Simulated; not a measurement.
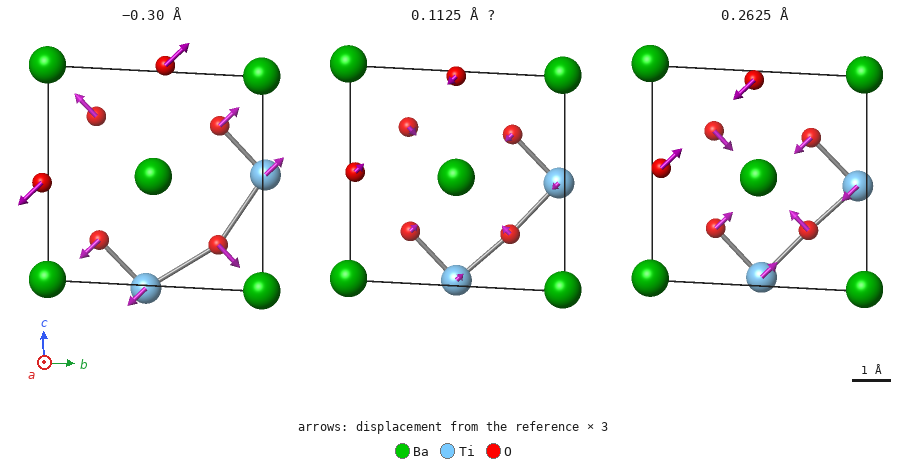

A scan of crystalline BaTiO₃ (P4mm): a normal mode of wave vector (0, 1/2, 1/2) of the primitive cell, folded into a doubled cell, is frozen in with the cell fixed, the amplitude being the largest displacement of an atom. A ball-and-stick model of the cell of the calculation, seen along the a axis. Purple arrows: displacements from the reference.

Theory: DFT PBE, scalar-relativistic, plane waves, PAW. Set-up: plane-wave cutoff 420 eV; k-point mesh 8 × 6 × 6; occupations gaussian; smearing width 0.05 eV; no spin polarisation. Energies (free energies at the smearing named) are counted from the relaxed crystal.

| largest displacement (Å) | ΔE (eV/cell) |
| --- | --- |
| −0.3000 | 4.30 |
| −0.1500 | 1.07 |
| 0.0000 | 0.00 |
| 0.0375 | 0.07 |
| 0.0750 | 0.27 |
| 0.1125 | ? |
| 0.1875 | 1.68 |
| 0.2250 | 2.42 |
| 0.2625 | 3.29 |

Fill in the missing row.

Answer. A straight line between the two neighbours gives 0.74 eV/cell. A cubic through the four nearest rows (0.0375, 0.0750, 0.1875, 0.2250) gives, with Lagrange weights, (−0.3000)(0.07) + (1.0000)(0.27) + (0.5000)(1.68) + (−0.2000)(2.42) = 0.60 eV/cell. The calculation gives 0.60 eV/cell, so the cubic is right to the digits shown and the straight line 0.14 eV/cell too high, as the curve bends upwards here.

The whole profile:

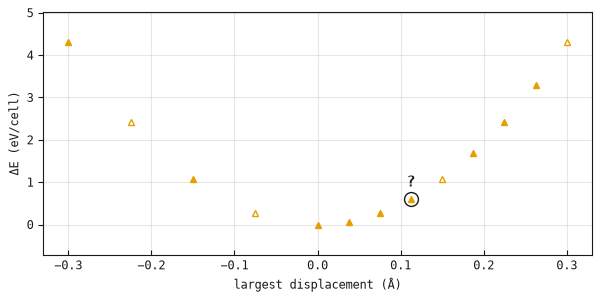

Wall times, where recorded: PBE single point (9 runs, 10 atoms), 19 to 29 s each; PBE phonon run, 7.5 min. They ran on 2 threads of Arm Neoverse V2. Launch command: `dft run input.yaml --threads 2 --pin off --max-ram 5120MiB --backend cpu --events-out ev --progress --plain --runs-dir out`. Each time covers all that its run computed. The hosts were shared, and the program was a development build.
